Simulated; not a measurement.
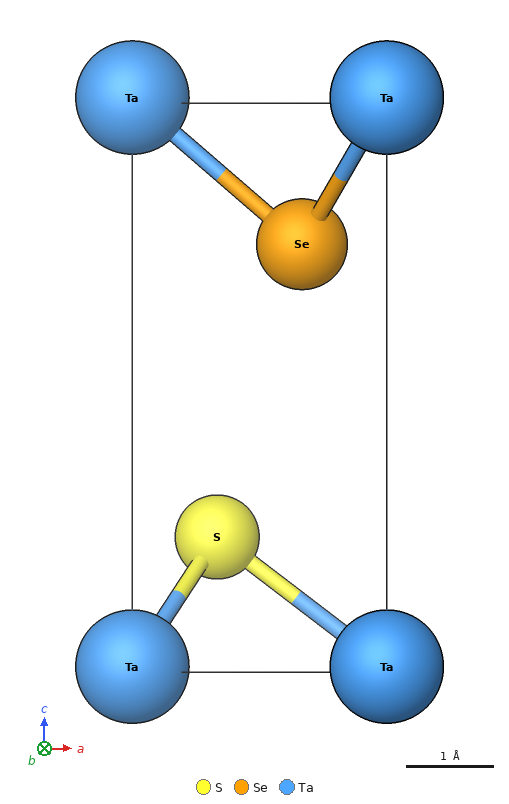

A ball-and-stick rendering, viewed along the b axis. The wireframe shows the conventional unit cell.

Lattice: a = 3.39 Å, b = 3.39 Å, c = 6.57 Å, α = 90.00°, β = 90.00°, γ = 120.00°.

The composition is TaSeS.

Q: How is S coordinated?

A: Each S has three Ta in a trigonal pyramidal arrangement at about 2.5 Å.

Q: Is the bonded network molecular, chain-like, layered or three-dimensional?

A: The contacts within bonding distance build TaSeS layers parallel to (001).

Source of the structure: a structure listed in the Materials Project. Earlier steps of the study, as a rule a relaxation of our own, may have changed the cell and positions, so they can lie some per cent off the listed ones. A calculation with the program used it as input.

Timing: the PBEsol single point with spin-orbit coupling behind this (3 atoms in its input) took 32 s of wall time on 4 threads of Arm Neoverse V2, with a peak memory of 0.81 GiB. The host was shared, so the time is rough. The program was a development build.
